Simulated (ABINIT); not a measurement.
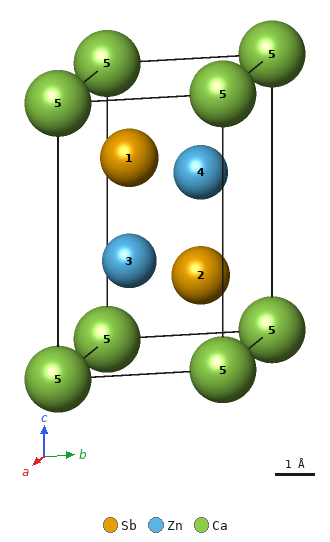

**Figure 1.** The structure (spheres-only view of the cell of the calculation, seen slightly off an axis; atoms are numbered from 1 in the order of the input). An atom can appear more than once, as a periodic image.

# CaZn₂Sb₂: positron calculation (part 1 of 2)

System: CaZn₂Sb₂ (P-3m1, 5 atoms in the cell).
Method: Kohn-Sham DFT of a periodic cell, LDA, JTH PAW LDA v2.0, no spin polarisation (ABINIT 10.8.3).

The structure derives from an entry of the Crystallography Open Database.

## The program's output
```
.Version 10.8.3 of ABINIT
 DATASET    1 : space group P-3 m 1 (#164); Bravais hP (primitive hexag.)
================================================================================
 Values of the parameters that define the memory need for DATASET  1.
     intxc =       0    ionmov =       0      iscf =      17    lmnmax =      18
     lnmax =       6     mgfft =      54  mpssoang =       3    mqgrid =    3592
     natom =       5  nloc_mem =       2    nspden =       1   nspinor =       1
    nsppol =       1      nsym =      12    n1xccc =       1    ntypat =       3
    occopt =       6   xclevel =       1
       mpw =        2651          nfft =       55296          nkpt =          12
 PAW method is used; the additional fine FFT grid is defined by:
   mgfftf=        72    nfftf =    145800
================================================================================
================================================================================

 DATASET    2 : space group P-3 m 1 (#164); Bravais hP (primitive hexag.)
================================================================================
 Values of the parameters that define the memory need for DATASET  2.
     intxc =       0    ionmov =       0      iscf =      17    lmnmax =      18
     lnmax =       6     mgfft =      54  mpssoang =       3    mqgrid =    3592
     natom =       5  nloc_mem =       2    nspden =       1   nspinor =       1
    nsppol =       1      nsym =      12    n1xccc =       1    ntypat =       3
    occopt =       2   xclevel =       1
       mpw =        1318          nfft =       55296          nkpt =           1
 PAW method is used; the additional fine FFT grid is defined by:
   mgfftf=        72    nfftf =    145800
================================================================================
================================================================================

--------------------------------------------------------------------------------
------------- Echo of variables that govern the present computation ------------
--------------------------------------------------------------------------------
 -outvars: echo values of preprocessed input variables --------
            acell      1.8897261259E+00  1.8897261259E+00  1.8897261259E+00 Bohr
              amu      1.21753000E+02  6.53900000E+01  4.00780000E+01
             ecut      1.60000000E+01 Hartree
           getden1          0
           getden2          1
              ixc           7
      ixcpositron1          1
      ixcpositron2         11
           jdtset        1    2
           kptopt1          1
           kptopt2          0
         kptrlatt        5    0    0      0    5    0      0    0    3
          kptrlen1     4.19613686E+01
          kptrlen2     3.00000000E+01
            natom           5
            nband1         39
            nband2          1
           ndtset           2
            ngfft          32      32      54
          ngfftdg          45      45      72
             nkpt1         12
             nkpt2          1
            nline1          4
            nline2         10
           nnsclo1          0
           nnsclo2          2
            nstep          80
             nsym          12
           ntypat           3
           occopt1          6
           occopt2          2
        optforces1          2
        optforces2          0
        optstress1          1
        optstress2          0
        pawecutdg      3.20000000E+01 Hartree
         positron1          0
         positron2          1
           prtden1          1
           prtden2          0
        prtebands           0
           prteig           0
            prtwf           0
            rprim      4.4410000000E+00  0.0000000000E+00  0.0000000000E+00
                      -2.2205000000E+00  3.8460188182E+00  0.0000000000E+00
                       0.0000000000E+00  0.0000000000E+00  7.4640000000E+00
           shiftk1     0.00000000E+00  0.00000000E+00  0.00000000E+00
           shiftk2     5.00000000E-01  5.00000000E-01  5.00000000E-01
          spgroup         164
           toldfe1     0.00000000E+00 Hartree
           toldfe2     1.00000000E-07 Hartree
           tolvrs1     1.00000000E-10
           tolvrs2     0.00000000E+00
           tsmear1     4.99790782E-03 Hartree
           tsmear2     1.00000000E-02 Hartree
            typat      1  1  2  2  3
           useylm           1
           xangst      2.2205000000E+00  1.2820062727E+00  5.5450056000E+00
                      -1.5364177756E-17  2.5640125455E+00  1.9189944000E+00
                       2.2205000000E+00  1.2820062727E+00  2.7564552000E+00
                      -1.5364177756E-17  2.5640125455E+00  4.7075448000E+00
                       0.0000000000E+00  0.0000000000E+00  0.0000000000E+00
            xcart      4.1961368626E+00  2.4226407472E+00  1.0478541951E+01
                      -2.9034088108E-17  4.8452814943E+00  3.6263738532E+00
                       4.1961368626E+00  2.4226407472E+00  5.2089454063E+00
                      -2.9034088108E-17  4.8452814943E+00  8.8959703974E+00
                       0.0000000000E+00  0.0000000000E+00  0.0000000000E+00
             xred      6.6666666667E-01  3.3333333333E-01  7.4290000000E-01
                       3.3333333333E-01  6.6666666667E-01  2.5710000000E-01
                       6.6666666667E-01  3.3333333333E-01  3.6930000000E-01
                       3.3333333333E-01  6.6666666667E-01  6.3070000000E-01
                       0.0000000000E+00  0.0000000000E+00  0.0000000000E+00
            znucl       51.00000   30.00000   20.00000

================================================================================

 chkinp: Checking input parameters for consistency, jdtset=   1.

 chkinp: Checking input parameters for consistency, jdtset=   2.

================================================================================
== DATASET  1 ==================================================================

--- !DatasetInfo
iteration_state: {dtset: 1, }
dimensions: {natom: 5, nkpt: 12, mband: 39, nsppol: 1, nspinor: 1, nspden: 1, mpw: 2651, }
cutoff_energies: {ecut:  16.0, pawecutdg:  32.0, }
electrons: {nelect:   6.40000000E+01, charge:   0.00000000E+00, occopt:   6.00000000E+00, tsmear:   4.99790782E-03, }
meta: {optdriver: 0, ionmov: 0, optcell: 0, iscf: 17, paral_kgb: 0, }
...

 Exchange-correlation functional for the present dataset will be:
  LDA: Perdew-Wang 92 LSD fit to Ceperley-Alder data - ixc=7
  J.P.Perdew and Y.Wang, PRB 45, 13244 (1992)

 Real(R)+Recip(G) space primitive vectors, cartesian coordinates (Bohr,Bohr^-1):
 R(1)=  8.3922737  0.0000000  0.0000000  G(1)=  0.1191572  0.0687955  0.0000000
 R(2)= -4.1961369  7.2679222  0.0000000  G(2)=  0.0000000  0.1375909  0.0000000
 R(3)=  0.0000000  0.0000000 14.1049158  G(3)=  0.0000000  0.0000000  0.0708973
 Unit cell volume ucvol=  8.6032078E+02 bohr^3
 Angles (23,13,12)=  9.00000000E+01  9.00000000E+01  1.20000000E+02 degrees

 Coarse grid specifications (used for wave-functions):

 getcut: wavevector=  0.0000  0.0000  0.0000  ngfft=  32  32  54
         ecut(hartree)=     16.000   => boxcut(ratio)=   2.11761

 Fine grid specifications (used for densities):

 getcut: wavevector=  0.0000  0.0000  0.0000  ngfft=  45  45  72
         ecut(hartree)=     32.000   => boxcut(ratio)=   2.00457

--- Pseudopotential description ------------------------------------------------
- pspini: atom type   1  psp file is ./Sb.LDA_PW-JTH.xml
 Pseudopotential format is: paw10
 basis_size (lnmax)=  6 (lmn_size= 18), orbitals=   0   0   1   1   2   2
 Spheres core radius: rc_sph= 2.40089151
 Shapefunction is BESSEL type: shapef(r,l)=aa(1,l)*jl(q(1,l)*r)+aa(2,l)*jl(q(2,l)*r)
 Radius for shape functions =  2.00542650
 Compensation charge density is not taken into account in XC energy/potential

- pspini: atom type   2  psp file is ./Zn.LDA_PW-JTH.xml
 Pseudopotential format is: paw10
 basis_size (lnmax)=  6 (lmn_size= 18), orbitals=   0   0   1   1   2   2
 Spheres core radius: rc_sph= 2.30769763
 Shapefunction is SIN type: shapef(r)=[sin(pi*r/rshp)/(pi*r/rshp)]**2
 Radius for shape functions =  1.80965103
 Compensation charge density is not taken into account in XC energy/potential

- pspini: atom type   3  psp file is ./Ca.LDA_PW-JTH.xml
 Pseudopotential format is: paw10
 basis_size (lnmax)=  6 (lmn_size= 18), orbitals=   0   0   1   1   2   2
 Spheres core radius: rc_sph= 1.91415326
 Shapefunction is SIN type: shapef(r)=[sin(pi*r/rshp)/(pi*r/rshp)]**2
 Radius for shape functions =  1.70813664
 Compensation charge density is not taken into account in XC energy/potential

   5.01627699E+03                                ecore*ucvol(ha*bohr**3)
--------------------------------------------------------------------------------

================================================================================

--- !BeginCycle
iteration_state: {dtset: 1, }
solver: {iscf: 17, nstep: 80, nline: 4, wfoptalg: 10, }
tolerances: {tolvrs: 1.00E-10, }
...

     iter   Etot(hartree)      deltaE(h)  residm     nres2
 ETOT  1  -328.30622542899    -3.283E+02 5.896E+00 6.415E+00
 ETOT  2  -331.79244729993    -3.486E+00 1.914E-01 2.878E+00
 ETOT  3  -331.78928292776     3.164E-03 5.681E-02 8.649E-01
 ETOT  4  -331.78614388488     3.139E-03 4.816E-02 3.554E-01
 ETOT  5  -331.78356178190     2.582E-03 3.671E-02 1.920E-02
 ETOT  6  -331.78430759676    -7.458E-04 3.456E-03 1.796E-02
 ETOT  7  -331.78422658043     8.102E-05 8.087E-03 6.198E-03
 ETOT  8  -331.78419067665     3.590E-05 9.992E-03 3.701E-04
 ETOT  9  -331.78418986859     8.081E-07 4.684E-03 1.206E-04
 ETOT 10  -331.78418975681     1.118E-07 5.508E-03 4.410E-05
 ETOT 11  -331.78418952881     2.280E-07 6.045E-03 1.105E-06
 ETOT 12  -331.78418957855    -4.974E-08 4.969E-03 4.443E-07
 ETOT 13  -331.78418957918    -6.262E-10 3.478E-03 1.910E-07
 ETOT 14  -331.78418957879     3.926E-10 2.184E-03 2.305E-08
 ETOT 15  -331.78418957870     8.197E-11 1.227E-03 4.906E-09
 ETOT 16  -331.78418957871    -8.583E-12 8.419E-04 2.330E-09
 ETOT 17  -331.78418957870     9.777E-12 3.560E-04 2.068E-10
 ETOT 18  -331.78418957870    -2.274E-12 6.281E-04 7.229E-11

 At SCF step   18       nres2   =  7.23E-11 < tolvrs=  1.00E-10 =>converged.

 Cartesian components of stress tensor (hartree/bohr^3)
  sigma(1 1)=  1.12629504E-04  sigma(3 2)=  0.00000000E+00
  sigma(2 2)=  1.12629504E-04  sigma(3 1)=  0.00000000E+00
  sigma(3 3)=  1.56584107E-04  sigma(2 1)=  0.00000000E+00

--- !ResultsGS
iteration_state: {dtset: 1, }
comment   : Summary of ground state results
lattice_vectors:
- [  8.3922737,   0.0000000,   0.0000000, ]
- [ -4.1961369,   7.2679222,   0.0000000, ]
- [  0.0000000,   0.0000000,  14.1049158, ]
lattice_lengths: [   8.39227,    8.39227,   14.10492, ]
lattice_angles: [ 90.000,  90.000, 120.000, ] # degrees, (23, 13, 12)
lattice_volume:   8.6032078E+02
convergence: {deltae: -2.274E-12, res2:  7.229E-11, residm:  6.281E-04, diffor: null, }
etotal    :  -3.31784190E+02
entropy   :   0.00000000E+00
fermie    :   2.42700805E-01
cartesian_stress_tensor: # hartree/bohr^3
- [  1.12629504E-04,   0.00000000E+00,   0.00000000E+00, ]
- [  0.00000000E+00,   1.12629504E-04,   0.00000000E+00, ]
- [  0.00000000E+00,   0.00000000E+00,   1.56584107E-04, ]
pressure_GPa:  -3.7447E+00
xred      :
- [  6.6667E-01,   3.3333E-01,   7.4290E-01, Sb]
- [  3.3333E-01,   6.6667E-01,   2.5710E-01, Sb]
- [  6.6667E-01,   3.3333E-01,   3.6930E-01, Zn]
- [  3.3333E-01,   6.6667E-01,   6.3070E-01, Zn]
- [  0.0000E+00,   0.0000E+00,   0.0000E+00, Ca]
cartesian_forces: # hartree/bohr
- [ -3.20848117E-30,  -1.85241747E-30,  -3.83095272E-03, ]
- [ -1.92508870E-29,  -1.11145048E-29,   3.83095272E-03, ]
- [  2.88763305E-29,   5.37201066E-29,  -1.74221842E-04, ]
- [ -3.20848117E-30,  -3.89007668E-29,   1.74221842E-04, ]
- [ -3.20848117E-30,  -1.85241747E-30,  -0.00000000E+00, ]
force_length_stats: {min:   3.70483494E-30, max:   3.83095272E-03, mean:   1.60206982E-03, }
...

 Integrated electronic density in atomic spheres:
 ------------------------------------------------
 Atom  Sphere_radius  Integrated_density
    1        2.40089         12.59916151
    2        2.40089         12.59916151
    3        2.30770         10.70599930
    4        2.30770         10.70599930
    5        1.91415          7.40494871

================================================================================

 ----iterations are completed or convergence reached----

 Mean square residual over all n,k,spin=   25.889E-07; max=  62.808E-05
 reduced coordinates (array xred) for    5 atoms
       0.666666666667      0.333333333333      0.742900000000
       0.333333333333      0.666666666667      0.257100000000
       0.666666666667      0.333333333333      0.369300000000
       0.333333333333      0.666666666667      0.630700000000
       0.000000000000      0.000000000000      0.000000000000
 rms dE/dt=  1.9751E-02; max dE/dt=  5.4035E-02; dE/dt below (all hartree)
    1       0.000000000000      0.000000000000      0.054035265542
    2       0.000000000000      0.000000000000     -0.054035265542
    3      -0.000000000000     -0.000000000000      0.002457384409
    4       0.000000000000      0.000000000000     -0.002457384409
    5       0.000000000000      0.000000000000      0.000000000000

 cartesian coordinates (angstrom) at end:
    1      2.22050000000000     1.28200627273333     5.54500560000000
    2     -0.00000000000000     2.56401254546667     1.91899440000000
    3      2.22050000000000     1.28200627273333     2.75645520000000
    4     -0.00000000000000     2.56401254546667     4.70754480000000
    5      0.00000000000000     0.00000000000000     0.00000000000000

 cartesian forces (hartree/bohr) at end:
    1     -0.00000000000000    -0.00000000000000    -0.00383095271847
    2     -0.00000000000000    -0.00000000000000     0.00383095271847
    3      0.00000000000000     0.00000000000000    -0.00017422184177
    4     -0.00000000000000    -0.00000000000000     0.00017422184177
    5     -0.00000000000000    -0.00000000000000    -0.00000000000000
 frms,max,avg= 1.4003120E-03 3.8309527E-03   0.000E+00  0.000E+00  0.000E+00 h/b
```

The ABINIT run behind this (5 atoms in its input) took 90 s of wall time on one thread of Arm Neoverse V1. The command was `abinit run.abi > log 2>&1`. The host was shared with other jobs, which can slow a run.
